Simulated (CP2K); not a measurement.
**A series of single points on Al**

System: Al (Im-3m, 1 atom in the cell).
Method: Kohn-Sham DFT of a periodic cell, r2SCAN, GTH-SCAN with UZH-TZVP basis, no spin polarisation (CP2K 2026.2).

The 6 runs differ only in the geometry, by an even scaling of the cell at fixed fractional positions. The structure derives from a Materials Project entry.

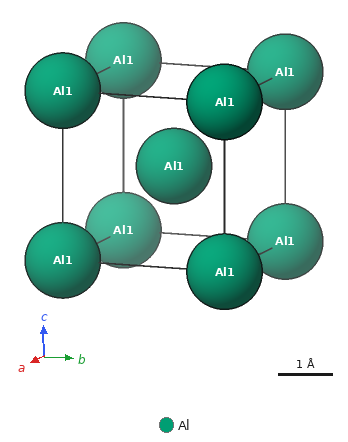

Figure 1. The structure of run 4 (spheres-only view of the cell 2 times as large as that of the calculation, set on its symmetry axes, seen slightly off an axis; atoms are numbered from 1 in the order of the input). An atom can appear more than once, as a periodic image.

**Input of run 4**
```
&GLOBAL
  PROJECT al_eos
  RUN_TYPE ENERGY_FORCE
  PRINT_LEVEL LOW
&END GLOBAL
&FORCE_EVAL
  METHOD QS
  STRESS_TENSOR ANALYTICAL
  &DFT
    BASIS_SET_FILE_NAME BASIS_MOLOPT_UZH
    POTENTIAL_FILE_NAME POTENTIAL_UZH
    WFN_RESTART_FILE_NAME previous-RESTART.kp
    &MGRID
      CUTOFF 675
      REL_CUTOFF 60
      NGRIDS 5
    &END MGRID
    &QS
      METHOD GPW
      EPS_DEFAULT 1.0E-9
    &END QS
    &KPOINTS
      SCHEME MONKHORST-PACK 12 12 12
      GAMMA_CENTERED T
      SYMMETRY T
      SYMMETRY_BACKEND SPGLIB
    &END KPOINTS
    &SCF
      SCF_GUESS RESTART
      EPS_SCF 1.0E-6
      MAX_SCF 100
      ADDED_MOS 8
      CHOLESKY OFF
      EPS_EIGVAL 1.0E-7
      &DIAGONALIZATION ON
        ALGORITHM STANDARD
      &END DIAGONALIZATION
      &MIXING ON
        METHOD BROYDEN_MIXING
        ALPHA 0.4
        BETA 1.5
        NBUFFER 8
      &END MIXING
      &SMEAR ON
        METHOD FERMI_DIRAC
        ELECTRONIC_TEMPERATURE [K] 116.045
      &END SMEAR
    &END SCF
    &XC
      &XC_FUNCTIONAL
        &MGGA_X_R2SCAN
        &END MGGA_X_R2SCAN
        &MGGA_C_R2SCAN
        &END MGGA_C_R2SCAN
      &END XC_FUNCTIONAL
    &END XC
    &PRINT
      &KPOINTS ON
      &END KPOINTS
      &MULLIKEN ON
      &END MULLIKEN
      &MO ON
        ENERGIES T
        OCCUPATION_NUMBERS T
        &EACH
          QS_SCF 0
        &END EACH
        ADD_LAST NUMERIC
      &END MO
    &END PRINT
  &END DFT
  &SUBSYS
    &CELL
      A 2.7743242788 0.0000000000 0.0000000000
      B -0.9247747596 2.6156580144 0.0000000000
      C -0.9247747596 -1.3078290072 2.2652262881
      PERIODIC XYZ
    &END CELL
    &COORD
      SCALED
      Al  0.0000000000 0.0000000000 0.0000000000
    &END COORD
    &KIND Al
      BASIS_SET TZVP-MOLOPT-SCAN-GTH-q3
      POTENTIAL GTH-SCAN-q3
    &END KIND
    &PRINT
      &ATOMIC_COORDINATES ON
      &END ATOMIC_COORDINATES
      &CELL ON
      &END CELL
      &SYMMETRY ON
      &END SYMMETRY
    &END PRINT
  &END SUBSYS
  &PRINT
    &FORCES ON
    &END FORCES
    &STRESS_TENSOR ON
    &END STRESS_TENSOR
  &END PRINT
&END FORCE_EVAL
```

Command:
```bash
OMP_NUM_THREADS=1 cp2k.psmp -i al_eos.inp -o al_eos.out
```

Run 5 differs from it as follows:
```diff
-      A 2.7743242788 0.0000000000 0.0000000000
-      B -0.9247747596 2.6156580144 0.0000000000
-      C -0.9247747596 -1.3078290072 2.2652262881
+      A 2.7923398764 0.0000000000 0.0000000000
+      B -0.9307799588 2.6326432827 0.0000000000
+      C -0.9307799588 -1.3163216413 2.2799359619
```

**Results, with one run withheld**

```tsv
run	volume per atom (Å³)	free energy per atom, from the lowest run given (meV)	pressure (GPa)
1	15.149	15.86	5.75
2	15.471	6.52	3.60
3	15.793	1.09	1.85
4	16.438	0.00	−1.27
5	16.760	?	?
6	17.083	10.81	−4.02
```

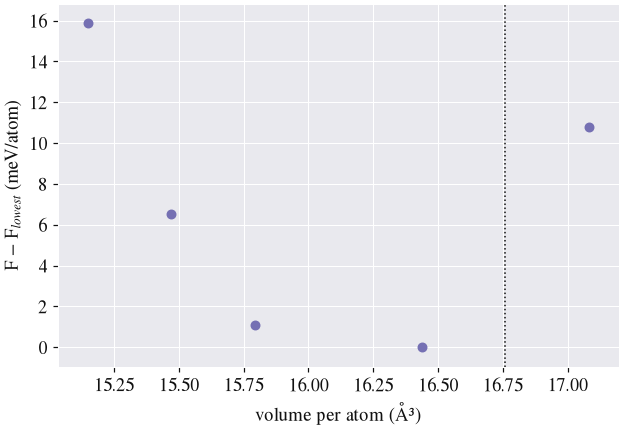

Figure 2. Free energy per atom of the runs given; the dotted line marks run 5.

Estimate the energy of run 5 from the others.

A cubic polynomial in V^(−2/3) (the Birch–Murnaghan form), fitted to the 5 runs given, misses them by at most 0.06 meV per atom. With x = V^(−2/3) − 0.15774 Å⁻², it reads F = −0.47991 + 946.37 x + 3.5906e+05 x² − 1.1885e+06 x³ (meV per atom). At run 5 it gives 4.04 meV per atom, and the run itself gives 4.02. The slope of the fit gives a pressure −dF/dV of −2.69 GPa there, and the run prints −2.71 GPa. The fit has its minimum at 16.163 Å³ per atom, where V d²F/dV² gives 78.4 GPa: the bulk modulus at this level, since symmetry fixes the shape and the positions.

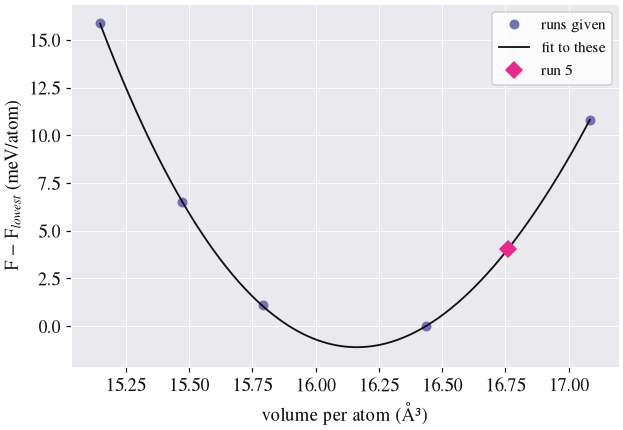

Figure 3. The fit and the withheld run.

**Some lines of the output (run 5)**
```
[...]
  Step     Update method      Time    Convergence         Total energy    Change
  Fermi energy:                                                 0.25115067985240
  Total energy:                                                -2.07216533258463
  Total energy (extrapolated to T->0):                         -2.07216212171701
 MO| E(Fermi):            0.251151 a.u.          6.834158 eV
 MO| Band gap:            0.037454 a.u.          1.019177 eV
 MO| Band gap:            0.083631 a.u.          2.275720 eV
 MO| Band gap:            0.167223 a.u.          4.550378 eV
 MO| Band gap:            0.253116 a.u.          6.887631 eV
 MO| Band gap:            0.330669 a.u.          8.997971 eV
 MO| Band gap:            0.030947 a.u.          0.842100 eV
 MO| Band gap:            0.092161 a.u.          2.507818 eV
 MO| Band gap:            0.175613 a.u.          4.778660 eV
 MO| Band gap:            0.087635 a.u.          2.384662 eV
```

Cost: 6 timed runs behind this (r2SCAN single point) took 32 to 37 s of wall time each (median 35 s), on one thread of Intel Xeon 6975P-C (Granite Rapids). The hosts were shared with other jobs, which can slow a run.
